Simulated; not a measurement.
System: WSe2.

Input file:

```
crystal:
  lattice:
    - [3.4206162797, 0.0, 0.0]
    - [-1.7103081398, 2.9623405948, 0.0]
    - [0.0, 0.0, 15.4951355283]
  atoms:
    - { symbol: W, position: [0.6666666667, 0.3333333333, 0.75] }
    - { symbol: W, position: [0.3333333333, 0.6666666667, 0.25] }
    - { symbol: Se, position: [0.3333333333, 0.6666666667, 0.8578160963] }
    - { symbol: Se, position: [0.6666666667, 0.3333333333, 0.3578160963] }
    - { symbol: Se, position: [0.3333333333, 0.6666666667, 0.6421839037] }
    - { symbol: Se, position: [0.6666666667, 0.3333333333, 0.1421839037] }
basis:
  ecutwfc: 420
kpoints:
  mp_grid: { grid: [12, 12, 2] }
hamiltonian:
  xc: pbe
scf:
  occupations: { method: gaussian, width: 0.02 }
output:
  forces: true
  stress: true
  eigenvalues: true
  write_density: true
  write_potential: true
  elf: true
  volumetric_format: npy
relax:
  adjacent_minimum: "off"
  f_tol: 0.008
  max_steps: 40
```

Command:

```sh
dft run input.yaml --threads 1 --pin off --max-ram 2560MiB --backend cpu --events-out ev --progress --plain --runs-dir out
```

Below, planes, directions and counts refer to the conventional cell (a = 3.42 Å, b = 3.42 Å, c = 15.50 Å, α = 90.00°, β = 90.00°, γ = 120.00°).

Space group P6₃/mmc; a structure from a database of computed crystals, not necessarily the ambient phase; changed on purpose from its base cell (equal strain along all axes, cell held, atoms relaxed: +3.0 %); computed pressure about −3 GPa in this cell.

All numbers below come from an electronic-structure code, DFT PBE, scalar-relativistic, plane waves, PAW.

**Predict the valence pseudo-density and electron localisation function between the atoms.**

W–Se (2.57 Å): ρ is about 0.53 e/Å³ halfway; the ELF is about 0.55 at the midpoint.

**Metal or insulator at this level of theory?**

It is gapped, with a Kohn–Sham gap of 1.0 eV on the k-point mesh, an upper bound to the gap of this method.

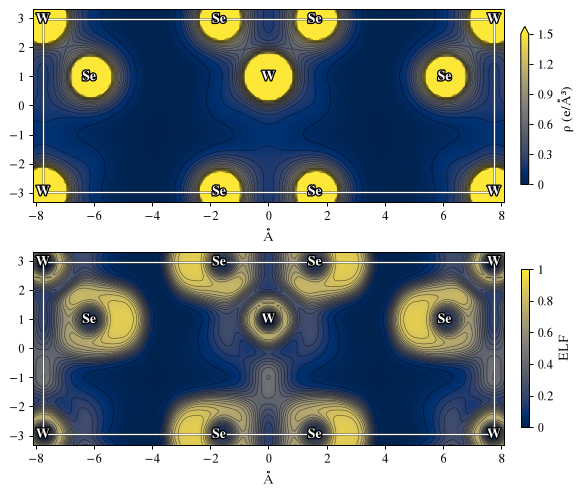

Computed valence pseudo-density and electron localisation function on the (110) plane of the conventional cell, in this order. 

The density is the valence pseudo-density of a PAW calculation; it isn't the true density close to the nuclei.

Time and hardware: the PBE relaxation behind this (6 atoms in its input) took 33 s (wall time) on one thread of Intel Xeon 6975P-C (Granite Rapids), with a peak memory of 0.62 GiB. The host was shared, so the time is rough. The program was a development build.
